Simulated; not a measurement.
## C: geometry relaxation

System: C (slab, 6 atoms in the cell).
Method: DFT PBE+D3(BJ), scalar-relativistic, plane waves, PAW, no spin polarisation.

The structure derives from an entry of the Crystallography Open Database. The input holds or restrains some coordinates. It belongs to a series of runs on one base structure; here: clean slab, lower half held.

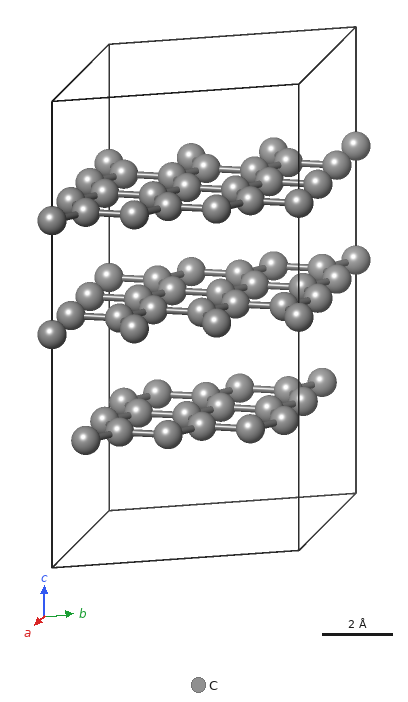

*The structure as given in the input (ball-and-stick view of the 3 × 3 repeat of the cell, with the vacuum cut short, seen slightly off an axis). An atom can appear more than once, as a periodic image.*

## The input
```yaml
crystal:
  lattice:
    - [2.4650495083, 0.0, 0.0]
    - [-1.2325247542, 2.1347954958, 0.0]
    - [0.0, 0.0, 23.6987123419]
  atoms:
    - { symbol: C, position: [0.6666666667, 0.3333333333, 0.3586692761] }
    - { symbol: C, position: [0.3333333333, 0.6666666667, 0.3587372125] }
    - { symbol: C, position: [0.3333333333, 0.6666666667, 0.4999660318] }
    - { symbol: C, position: [0.0, 0.0, 0.5000339682] }
    - { symbol: C, position: [0.0, 0.0, 0.6412627875] }
    - { symbol: C, position: [0.6666666667, 0.3333333333, 0.6413307239] }
basis:
  ecutwfc: 420
kpoints:
  mp_grid: { grid: [12, 12, 1] }
hamiltonian:
  xc: pbe
  dispersion: d3bj
scf:
  occupations: { method: gaussian, width: 0.05 }
output:
  forces: true
  eigenvalues: true
  write_density: true
  write_potential: true
  elf: true
  volumetric_format: npy
relax:
  adjacent_minimum: "off"
  f_tol: 0.03
  max_steps: 70
  constraints: [{ sites: [0, 1] }]
efield:
  axis: 3
  dipole_correction: true
  ramp_width: 0.04
```

Launched with:
```bash
dft run input.yaml --threads 1 --pin off --max-ram 2560MiB --backend cpu --events-out ev --progress --plain --runs-dir out
```

## The program's output
```
Engine: dft, aarch64-unknown-linux-gnu
Pseudopotentials: kind: paw
Pseudopotential: C, paw, valence charge 4, recommended cutoff 420 eV (normal), C.paw
Functional definition: PBE
  parameter kappa = 0.804
  parameter beta = 0.06672455060314922
  exchange = pbe_x(kappa = kappa, mu = beta*pi^2/3)
  correlation = pbe_c(beta = beta)
Crystal: 6 atoms, lattice volume = 124.712 Å³
Basis set: ecut = 420 eV, 2353 PW (Γ), exchange–correlation on 36×36×320 points (8 copies of the dense FFT grid, shifted against one another)
Bands: 18, of which v1, the nominal top of the filled ones, is band 12 counted from 1 (11 counted from 0)
Symmetry: 6 space group operations
k-points: 19 of 144 (time reversal used)
Non-local potential: C, projectors of the file, l = 0: 2, l = 1: 2, l = 2: 1
PAW form: soft (Blöchl's): semilocal exchange-correlation on the pseudo side does not see the compensation charge
PAW one-centre angular grid: C, 110 points (default); XC on 64 Gauss nodes
Initial density: superposition of atomic densities (neutral atoms: chi_scale 0, normalization atom), corrected by the library's trained network
Initial wavefunctions: pseudopotential atomic-orbital guess
Functional: x = pbe(κ = 0.804, μ = 0.2195149727645171), c = pbe(β = 0.06672455060314922)
SCF iter   1: F=—  HF=-1506.381240 eV  |F-HF|=—  |Δ(HF+E_count)|=         —  Δρ=2.04e-3  dr2=5.85e-3  ethr=1.77e-3  p=0.000 e·Å  D=6.54e-14 V/Å  ΔV_dip=-0.00 eV  dr2_dipole=2.70e-8  V_vac-E_F(+/−)=4.54/4.54 eV  ⟨swp⟩=7.8  Hψ=2152  notcnv=0
efield: sawtooth ramp at fractional position 0.9800 (placed from the atoms, in the widest stretch of the axis that holds none; the zero of the levels goes with the place), width 0.0400; the density the first Hamiltonian is built on has a dipole p = 0.000 e·Å; the dipole correction subtracts the counter field D = 6.54e-14 V/Å, which shifts the + side's vacuum level by -0.00 eV against the − side's; the planar-averaged density in the ramp window peaks in size at 1.6e-5 e/Å³
preconditioner: auto → LDOS  [metal: Δε(μ)=0.017 eV  Ē_g=15.107 eV  σ=0.050 eV  W_gap=0.19  n_scr=14 (ndim 8)  ℏωp=16.3 eV  f_vac=0.566  D(μ)=0.61/eV (n_scr^D=6)  β→1.0]
SCF iter   2: F=—  HF=-1506.382722 eV  |F-HF|=—  |Δ(HF+E_count)|=   1.48e-3  Δρ=6.53e-4  dr2=1.89e-3  ethr=2.44e-5  p=0.000 e·Å  D=1.42e-5 V/Å  ΔV_dip=-0.00 eV  dr2_dipole=8.75e-8  V_vac-E_F(+/−)=4.24/4.24 eV  ⟨swp⟩=3.1  Hψ=857  notcnv=0  defer=19
SCF iter   3: F=—  HF=-1506.382624 eV  |F-HF|=—  |Δ(HF+E_count)|=   9.74e-5  Δρ=3.68e-4  dr2=8.26e-4  ethr=7.86e-6  p=-0.000 e·Å  D=-4.20e-6 V/Å  ΔV_dip=0.00 eV  dr2_dipole=1.97e-9  V_vac-E_F(+/−)=4.30/4.30 eV  ⟨swp⟩=2.8  Hψ=655  notcnv=0  defer=19
SCF iter   4: F=—  HF=-1506.382477 eV  |F-HF|=—  |Δ(HF+E_count)|=   1.47e-4  Δρ=1.22e-4  dr2=6.18e-5  ethr=3.44e-6  p=-0.000 e·Å  D=-4.21e-6 V/Å  ΔV_dip=0.00 eV  dr2_dipole=3.20e-9  V_vac-E_F(+/−)=4.29/4.29 eV  ⟨swp⟩=1.9  Hψ=444  notcnv=0  defer=17
iter 5 did not close the SCF: its close was put off for the readings that it lacked (scf_convergence_deferred on its scf_iter line)
SCF iter   5: F=-1506.382472 eV  HF=-1506.382473 eV  |F-HF|=9.10e-7  |Δ(HF+E_count)|=   4.95e-6  Δρ=4.66e-5  dr2=3.56e-6  ethr=2.58e-7  p=-0.000 e·Å  D=-1.16e-6 V/Å  ΔV_dip=0.00 eV  dr2_dipole=2.31e-10  V_vac-E_F(+/−)=4.28/4.28 eV  ⟨swp⟩=2.2  Hψ=530  notcnv=0  defer=17
SCF iter   6: F=-1506.382474 eV  HF=-1506.382473 eV  |F-HF|=3.68e-7  |Δ(HF+E_count)|=   9.45e-7  Δρ=8.62e-6  dr2=6.79e-8  ethr=1.48e-8  p=-0.000 e·Å  D=-2.28e-7 V/Å  ΔV_dip=0.00 eV  dr2_dipole=4.76e-11  V_vac-E_F(+/−)=4.28/4.28 eV  ⟨swp⟩=16.2  Hψ=3135  notcnv=0
SCF 1 converged in 6 iterations: F = -1506.382474 eV  dr2 = 6.79e-8
  greatest PAW one-centre occupation: 0.673 electrons in one spin orbital (limit 2), on the C atom at site 4 (counted from 0), in its partial waves of l = 0
relax step   1: F+E_penalty+E_count = -1506.38247385 eV  Δ(F+E_penalty+E_count) = +0.000e0 eV  max|allowed force component| = 1.721e-2 eV/Å  Δτ_max = 0.0000 Å  (6 SCF iters, dr2 threshold 2.25e-5 eV, accepted)
Initial density: handed on by an earlier stage of this run
Initial wavefunctions: those handed on with the density
iter 1 solved again at ethr=2.93e-10 eV; its pass at ethr=3.10e-3 eV (dr2=7.03e-8 eV) is discarded
SCF iter   1: F=—  HF=-1506.382483 eV  |F-HF|=—  |Δ(HF+E_count)|=         —  Δρ=8.73e-6  dr2=7.01e-8  ethr=2.93e-10  p=-0.000 e·Å  D=-2.28e-7 V/Å  ΔV_dip=0.00 eV  dr2_dipole=4.69e-11  V_vac-E_F(+/−)=4.28/4.28 eV  ⟨swp⟩=1.0  Hψ=1140  notcnv=0
efield: sawtooth ramp at fractional position 0.9800 (handed on by an earlier solve), width 0.0400; the density the first Hamiltonian is built on has a dipole p = -0.000 e·Å; the dipole correction subtracts the counter field D = -2.28e-7 V/Å, which shifts the + side's vacuum level by +0.00 eV against the − side's; the planar-averaged density in the ramp window peaks in size at 2.2e-7 e/Å³
preconditioner: auto → LDOS  [metal: Δε(μ)=0.017 eV  Ē_g=15.072 eV  σ=0.050 eV  W_gap=0.19  n_scr=14 (ndim 8)  ℏωp=16.3 eV  f_vac=0.565  D(μ)=0.61/eV (n_scr^D=6)  β→1.0]
iter 2 did not close the SCF: its close was put off until two iterations running show no level that it waits for move by more than its bar (scf_convergence_deferred on its scf_iter line)
SCF iter   2: F=-1506.382474 eV  HF=-1506.382474 eV  |F-HF|=5.58e-8  |Δ(HF+E_count)|=   9.22e-6  Δρ=4.05e-6  dr2=8.20e-8  ethr=2.92e-10  p=-0.000 e·Å  D=-4.96e-8 V/Å  ΔV_dip=0.00 eV  dr2_dipole=4.85e-14  V_vac-E_F(+/−)=4.28/4.28 eV  ⟨swp⟩=13.4  Hψ=2667  notcnv=0
iter 3 did not close the SCF: its close was put off until two iterations running show no level that it waits for move by more than its bar (scf_convergence_deferred on its scf_iter line)
SCF iter   3: F=-1506.382474 eV  HF=-1506.382474 eV  |F-HF|=1.03e-8  |Δ(HF+E_count)|=   1.14e-8  Δρ=2.91e-6  dr2=2.88e-8  ethr=2.92e-10  p=-0.000 e·Å  D=-1.06e-8 V/Å  ΔV_dip=0.00 eV  dr2_dipole=1.79e-13  V_vac-E_F(+/−)=4.28/4.28 eV  ⟨swp⟩=7.9  Hψ=2390  notcnv=0
SCF iter   4: F=-1506.382474 eV  HF=-1506.382474 eV  |F-HF|=1.51e-9  |Δ(HF+E_count)|=   5.59e-9  Δρ=8.53e-7  dr2=3.31e-9  ethr=1.20e-10  p=0.000 e·Å  D=4.79e-9 V/Å  ΔV_dip=-0.00 eV  dr2_dipole=1.24e-13  V_vac-E_F(+/−)=4.28/4.28 eV  ⟨swp⟩=7.6  Hψ=2233  notcnv=0
SCF 2 converged in 4 iterations: F = -1506.382474 eV  dr2 = 3.31e-9
  greatest PAW one-centre occupation: 0.673 electrons in one spin orbital (limit 2), on the C atom at site 1 (counted from 0), in its partial waves of l = 0
relax step   2: F+E_penalty+E_count = -1506.38247388 eV  Δ(F+E_penalty+E_count) = -2.399e-8 eV  max|allowed force component| = 1.716e-2 eV/Å  Δτ_max = 0.0000 Å  (4 SCF iters, accepted)
```

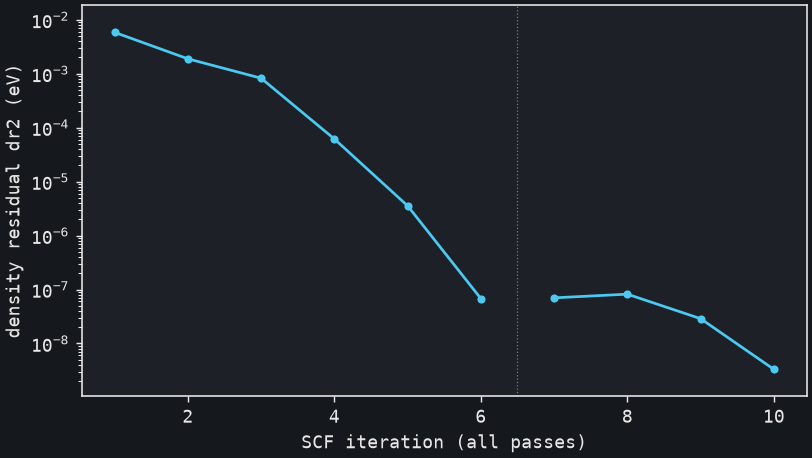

*Convergence of the self-consistent field: density residual dr2 against the SCF iteration. The dotted lines part the SCF passes of the relaxation: geometry steps, rejected trials and re-solves on a re-selected basis.*

The passes take 6 and 4 iterations.

```
WARN: The output density's exchange-correlation potential varies sharply where the density is thin. Do not read a vacuum level from v_tot or v_xc, or from such a field of the output density. On a cell that repeats whose density bears no net charge and no dipole along the vacuum's axis use v_es (v_loc + v_h of the components); under efield.dipole_correction with no amplitude use v_es + v_field, which holds any external_charges[].barrier, or the levels of the report's work_function block, which leave it out; under a non-zero efield.amplitude the vacuum is tilted and has no level; on a cell that repeats and bears such a dipole with no correction it is tilted too, and efield.dipole_correction with no amplitude gives each side of its ramp a level where efield: is served; in a cell that repeats whose density bears a net charge (total_charge, or a fill off its count) it is curved and has none; of a slab under crystal.periodic whose density bears no net charge use v_es, which has a level on each side, short of where the two are joined; of another it falls or rises all the way out and has none; of a slab beside external_charges read slab_vacuum_level instead, which it has where they leave it neutral. The grid or the basis barely resolves most such structure, and the values can differ between equally converged runs; as a rule a tighter scf.convergence.dr2_threshold does not remove it. Where the density itself ripples (under the LDA too) a higher basis.ecutwfc lessens it. The files hold the spikes' plane waves up to the density's cutoff. Files: v_tot_of_output_density and the like, and their columns of v_z.tsv (output.write_potential); v_xc_of_output_density and the like, and their columns of v_comp_z.tsv (output.write_potential_components). Measured: with its Gaussian average of σ = 0.25 Å subtracted twice, the exchange-correlation potential is over 0.1 eV at 10 of the grid points where the equally averaged density (valence and model cores) is under 1e-3 e/Å³, and 0.154 eV at the most among them, at an averaged density of 2.5e-7 e/Å³. The input density's (outcome.potential() and, of a run that writes arrays, v_tot and v_xc) is over 0.1 eV, so measured, at 7 points of its own thin density, 0.168 eV at the most. See output.write_potential in the manual, Limitations
SCF converged after 4 iterations
Free energy (F): -1506.382474 eV
Harris-Foulkes:  -1506.382474 eV  (|F-HF|=1.51e-9)
Internal energy: -1506.381713 eV  (E = F + TS)
E sigma→0 (E₀):  -1506.382093 eV
Entropy (-TS):   -0.000761 eV (-0.127 meV/atom)
Fermi energy:    0.510277 eV
Dipole field:    D = 0.000001 V/Å  (p = 0.000000 e·Å, saw-weighted, corrected)
Work function:   Φ+ = 4.2780 eV   Φ− = 4.2779 eV
Levels:          The Fermi level and band energies are counted from a zero that moves with the ramp; work functions are not
--- Per-component energies (eV) ---
  E_band       = -207.070202
  E_kinetic    = 545.489731
  E_local      = -14801.007724  (includes V_loc(G=0)·N_el)
  E_nonlocal   = 163.819319
  E_hartree    = 7141.031776
  E_xc         = -288.021729
  E_vxc        = -356.606032  (∫ρ·V_xc dr)
  E_paw        = -596.068002  (= ΣΔE_a)
  E_vpaw       = -40.825902  (= ΣTr[D̂ρ^β])
  E_aug_tail   = 0.000045  (compensation charges beyond the density's cutoff)
  E_efield     = 0.000000  (sawtooth field / dipole correction)
  E_vefield    = 0.000000  (∫n·V_field dr)
  E_ewald      = 6329.165892
  E_disp       = -0.791020  (pairwise vdW)
  E_smearing   = -0.000761  (= −TS)
  E_closure    = 0.000000  (closes the sum)
  Σ components = -1506.382474   (vs F -1506.382474, Δ=0.00e0)
--- Forces (eV/Å), atoms counted from 1 ---
  atom   1  C      0.00000000     0.00000000     0.00973517
  atom   2  C      0.00000000     0.00000000    -0.01715547
  atom   3  C      0.00000000     0.00000000    -0.00027139
  atom   4  C      0.00000000     0.00000000     0.00027058
  atom   5  C     -0.00000000    -0.00000000     0.01715588
  atom   6  C      0.00000000     0.00000000    -0.00973472
  max |Σ_I F_I| component: 5.58e-8 eV/Å
--- Band table (eV; the first three rows and the last of 19) ---
  k-point 0: bands = ["-19.1147", "-19.0075", "-18.8989", "-7.7740", "-7.1164", "-6.3811", "-2.5227", "-2.5227", "-2.5176", "-2.5176", "-2.5096", "-2.5096", "4.0099", "4.1976", "5.0347", "6.0243", "6.0930", "7.7315"]
  k-point 1: bands = ["-18.9496", "-18.8434", "-18.7360", "-7.5740", "-6.9203", "-6.1902", "-3.1806", "-3.1698", "-3.1565", "-2.8656", "-2.8570", "-2.8454", "4.2307", "4.4201", "5.2597", "6.2478", "6.2988", "7.9453"]
  k-point 2: bands = ["-18.4561", "-18.3531", "-18.2489", "-6.9786", "-6.3371", "-5.6235", "-4.8322", "-4.8100", "-4.7857", "-3.6646", "-3.6516", "-3.6359", "4.8926", "5.0867", "5.9341", "6.9135", "6.9172", "8.5612"]
  k-point 18: bands = ["-12.1309", "-12.1309", "-12.0810", "-12.0798", "-12.0343", "-12.0343", "-10.0486", "-10.0486", "-10.0478", "0.1691", "0.1691", "0.5017", "0.5189", "0.8509", "0.8509", "11.0513", "11.0973", "11.0973"]
--- Relaxed structure (2 steps of the walk, 2 accepted, 0 SCFs on fresh bases) ---
  F+E_penalty+E_count = -1506.38247388 eV   max|allowed force component| = 1.716e-2 eV/Å
  atoms:
    - { symbol: C, position: [0.6666666666666666, 0.3333333333333333, 0.3586692761] }
    - { symbol: C, position: [0.3333333333333333, 0.6666666666666666, 0.3587372125] }
    - { symbol: C, position: [0.3333333333333333, 0.6666666666666666, 0.4999660318] }
    - { symbol: C, position: [0.0, 0.0, 0.5000339682] }
    - { symbol: C, position: [0.0, 0.0, 0.6412627875] }
    - { symbol: C, position: [0.6666666666666666, 0.3333333333333333, 0.6413307239] }
```

## Trajectory as extended XYZ (Å, eV, eV/Å), 2 frames, from step=1 to step=2
```
6
Lattice="2.4650 0.0000 0.0000 -1.2325 2.1348 0.0000 0.0000 0.0000 23.6987" Properties=species:S:1:pos:R:3:forces:R:3 step=1 energy=-1506.38247
C     1.2325    0.7116    8.5000    0.0000   0.0000   0.0097
C     0.0000    1.4232    8.5016    0.0000   0.0000  -0.0172
C     0.0000    1.4232   11.8486    0.0000   0.0000  -0.0003
C     0.0000    0.0000   11.8502    0.0000   0.0000   0.0003
C     0.0000    0.0000   15.1971    0.0000   0.0000   0.0172
C     1.2325    0.7116   15.1987    0.0000   0.0000  -0.0097
6
Lattice="2.4650 0.0000 0.0000 -1.2325 2.1348 0.0000 0.0000 0.0000 23.6987" Properties=species:S:1:pos:R:3:forces:R:3 step=2 energy=-1506.38247
C     1.2325    0.7116    8.5000    0.0000   0.0000   0.0097
C     0.0000    1.4232    8.5016    0.0000   0.0000  -0.0172
C     0.0000    1.4232   11.8486    0.0000   0.0000  -0.0003
C     0.0000    0.0000   11.8502    0.0000   0.0000   0.0003
C     0.0000    0.0000   15.1971    0.0000   0.0000   0.0172
C     1.2325    0.7116   15.1987    0.0000   0.0000  -0.0097
```

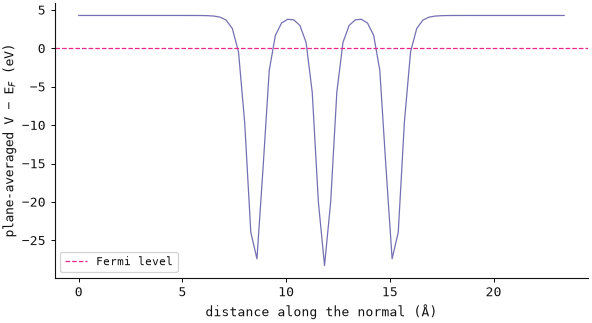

*Plane average of the electrostatic potential energy of an electron across the cell, from the Fermi level.*

The vacuum level lies 4.28 eV above the Fermi level.

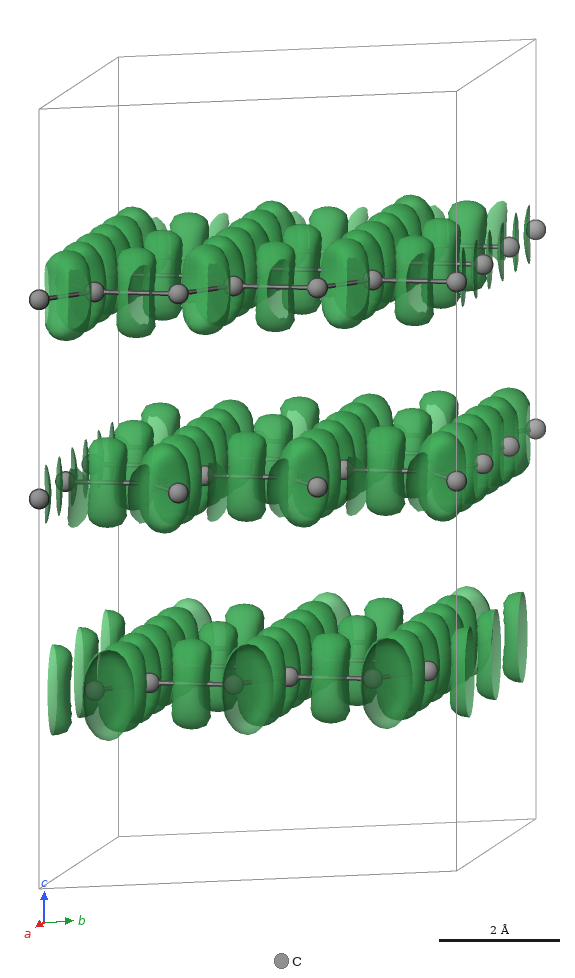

*Isosurface of the ELF at 0.75 (green), seen slightly off an axis. Core shells and regions of very low density are left out. Sticks mark near contacts.*

The ELF exceeds this value in nine regions between bonded C–C atoms (shared pairs), counted in one cell of 6 atoms. Profiles from the grid: C–C (1.42 Å): the ELF peaks at about 0.95 between the atoms, which marks a shared electron pair. The plotted fields are those of the smooth pseudo-waves, so they aren't physical inside the PAW spheres.

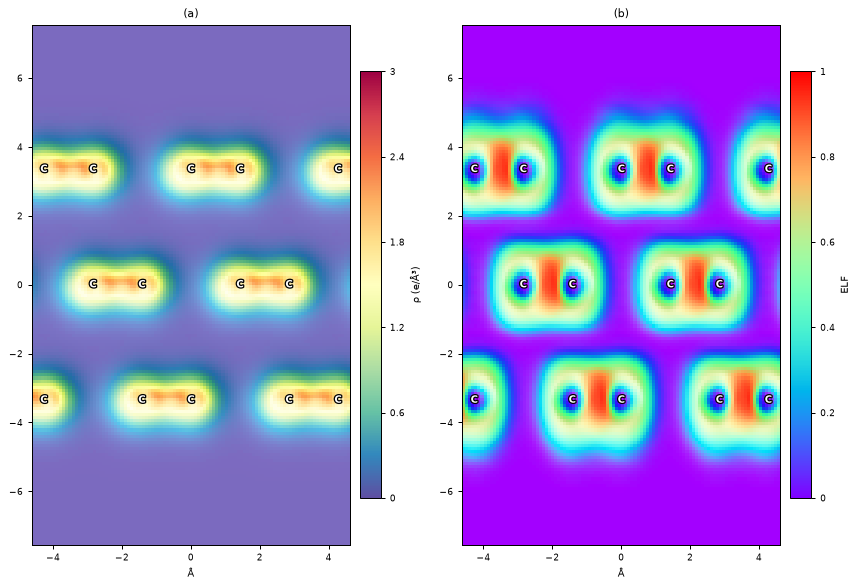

*(a) valence electron density; (b) electron localisation function on the (110) plane of the calculation cell, a cut from vacuum to vacuum.*

The density dies away to nearly zero in the vacuum.

## Summary

- outcome: converged under the restraints of the input
- electrons treated: 24
- free energy: −1506.3825 eV
- vacuum level above the Fermi level, top face: 4.28 eV
- vacuum level above the Fermi level, bottom face: 4.28 eV
- Fermi energy: 0.510 eV
- gap on the k-point mesh: 0.02 eV
- final volume: 124.71 Å³
- vacuum level above the Fermi level (upper face): 4.28 eV
- largest force (length of the vector) at the end, held atoms and coordinates included: 0.017 eV/Å
- hardware: 1 thread of Arm Neoverse N1, 24 GiB of memory available, shared host
- wall time: 19 s
- peak memory: 0.32 GiB

## Notes

The program warns: the exchange-correlation potential is rough where the density is thin.
